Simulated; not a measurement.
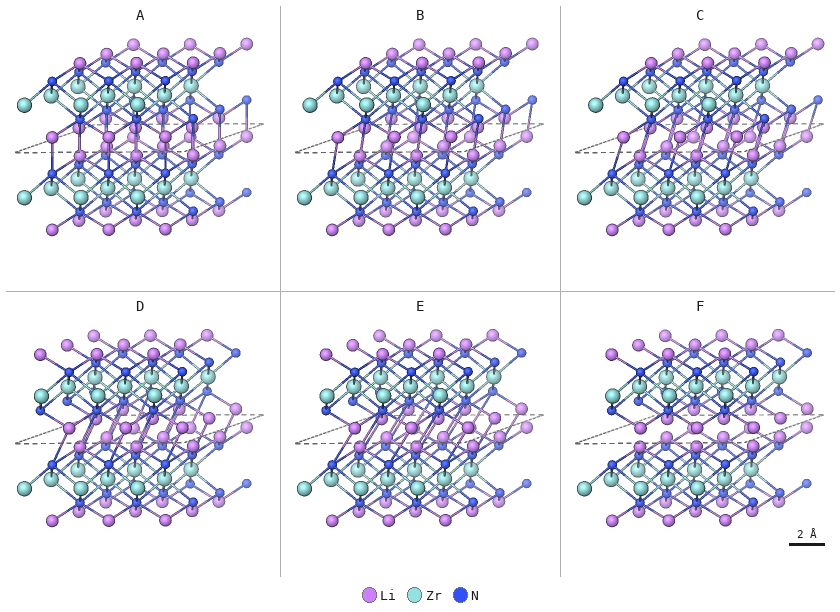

Frames of a one-coordinate scan of solid Li2ZrN2 (P-3m1). A ball-and-stick model of the layers on both sides of the dashed plane, seen from the side, nearly along that plane.

All numbers below come from DFT PBEsol, scalar-relativistic, plane waves, PAW. Settings: plane-wave cutoff 420 eV; k-point mesh 9 × 9 × 3; occupations gaussian; smearing width 0.05 eV; no spin polarisation. Energies (free energies at the smearing named) are counted from the relaxed crystal.

**Which coordinate changes from frame to frame?**

The crystal above a cut along the (0 0 1) plane of the conventional cell (between a plane of Li below and one of Li above, 1.27 Å apart) is slid rigidly by fractions of an in-plane lattice vector 3.26 Å long (a generalised stacking fault). In the frames the slip is 0.00 (A), 0.10 (B), 0.20 (C), 0.30 (D), 0.40 (E), 0.50 (F). One cut stands in each cell, which starts 10.8 Å high; nothing is relaxed, and the dashed outline marks the cut. Their energies are 0 mJ/m², 207 mJ/m², 776 mJ/m², 1538 mJ/m², 2208 mJ/m², 2478 mJ/m².

Run times: 6 of the runs behind this (PBEsol single point; inputs of 10 atoms) needed 6 to 24 s of wall time each (median 22 s), on 2 threads of Arm Neoverse N1. The hosts were shared, so the times are rough. The program was a development build.
